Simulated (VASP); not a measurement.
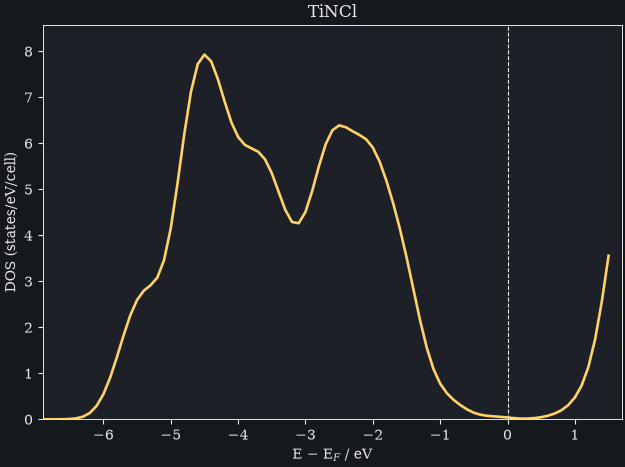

Density of states. Energies are counted from the Fermi level. The DOS curve is built from the levels of the k mesh with Gaussians 0.55 eV wide, which also blur the band edges; ripples of that width can come from the mesh.

System: TiNCl, space group Pmmn (No. 59), 6 atoms in the cell.

```xyz
6
Lattice="3.2569 0.0000 0.0000 0.0000 3.9389 0.0000 0.0000 0.0000 7.7886" Properties=species:S:1:pos:R:3 pbc="T T T"
Ti    0.0000    1.9694    0.7698
Ti    1.6284    0.0000    7.0188
N     1.6284    1.9694    7.4014
N     0.0000    0.0000    0.3872
Cl    1.6284    1.9694    2.6009
Cl    0.0000    0.0000    5.1877
```

Method: r2SCAN, VASP PAW PBE potentials, release 64 (Ti_sv, N, Cl), no spin polarisation, no spin-orbit coupling, 8×8×4 k mesh, 520 eV cutoff (VASP).

Metal or insulator, going by the density of states?

There is a gap; over the k points computed it is 0.91 eV (direct to within 0.02 eV).

Where is the tallest peak of the filled states in the window?

Within the window shown, the tallest peak of the filled states lies 4.3 eV under the valence-band top, at about 7.9 states per eV and cell.

The PAW data sets were made with another functional. LDA, GGA and most meta-GGA functionals understate gaps.

Time and hardware: the r2SCAN band structure behind this (6 atoms in its input) needed 25 min of wall time on 2 MPI ranks of AMD EPYC 7R13 (Zen 3). Command: `mpirun -np 2 vasp_std > vasp.out`. The host was shared, so the time is rough.
